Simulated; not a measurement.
System: TiO2.

Input

```
crystal:
  lattice:
    - [4.6430645122, 0.0, 0.0]
    - [0.0, 4.6430645122, 0.2031340724]
    - [0.0, 0.1296760675, 2.964024399]
  atoms:
    - { symbol: Ti, position: [0.0, 0.0, 0.0] }
    - { symbol: Ti, position: [0.5, 0.5, 0.5] }
    - { symbol: O, position: [0.3051105247, 0.3051105247, 0.0] }
    - { symbol: O, position: [0.1948894753, 0.8051105247, 0.5] }
    - { symbol: O, position: [0.6948894753, 0.6948894753, 0.0] }
    - { symbol: O, position: [0.8051105247, 0.1948894753, 0.5] }
basis:
  ecutwfc: 420
kpoints:
  mp_grid: { grid: [6, 6, 10] }
hamiltonian:
  xc: pbe
scf:
  occupations: { method: gaussian, width: 0.05 }
output:
  forces: true
  stress: true
  eigenvalues: true
  write_density: true
  write_potential: true
  elf: true
  volumetric_format: npy
```

Launched as:

```sh
dft run input.yaml --threads 1 --pin off --max-ram 2560MiB --backend cpu --events-out ev --progress --plain --runs-dir out
```

Below, planes, directions and counts refer to the conventional cell (a = 2.97 Å, b = 4.64 Å, c = 5.29 Å, α = 90.00°, β = 118.95°, γ = 90.00°).

Space group P2₁/c; changed on purpose from its base cell (strain +0.0875 x Voigt [0, 0, 0, 1, 0, 0], atoms carried along); not relaxed (largest force 0.4 eV/Å); computed without spin polarisation.

The calculation used DFT PBE, scalar-relativistic, plane waves, PAW.

Q: What will maps of the valence pseudo-density and electron localisation function show?

A: Ti–O (1.90 Å): ρ is about 0.83 e/Å³ halfway; the ELF peaks at about 0.80 in the valence shell of O, 0.6 Å from its nucleus, and is about 0.25 at the midpoint: no shared electron pair shows on this line.
Ti–O (2.00 Å): ρ at the midpoint is about 0.62 e/Å³; the ELF peaks at about 0.85 in the valence shell of O, 0.6 Å from its nucleus, and is about 0.20 at the midpoint: no localised pair shows between them.

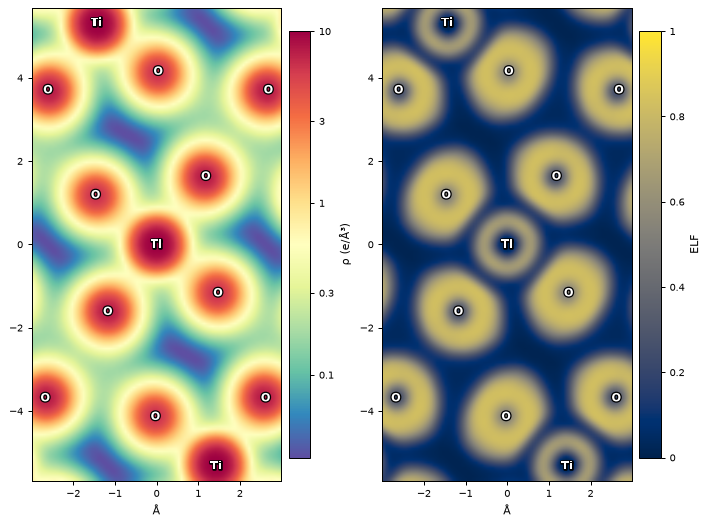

Computed valence pseudo-density and electron localisation function on the (110) plane of the conventional cell, in this order. 

The density is the valence pseudo-density of a PAW calculation; it isn't the true density close to the nuclei.

The PBE single point behind this (6 atoms in its input) needed 26 s of wall time on one thread of AMD EPYC 7R43 (Zen 3), with a peak memory of 0.48 GiB. The host was shared with other jobs. The program was a development build.
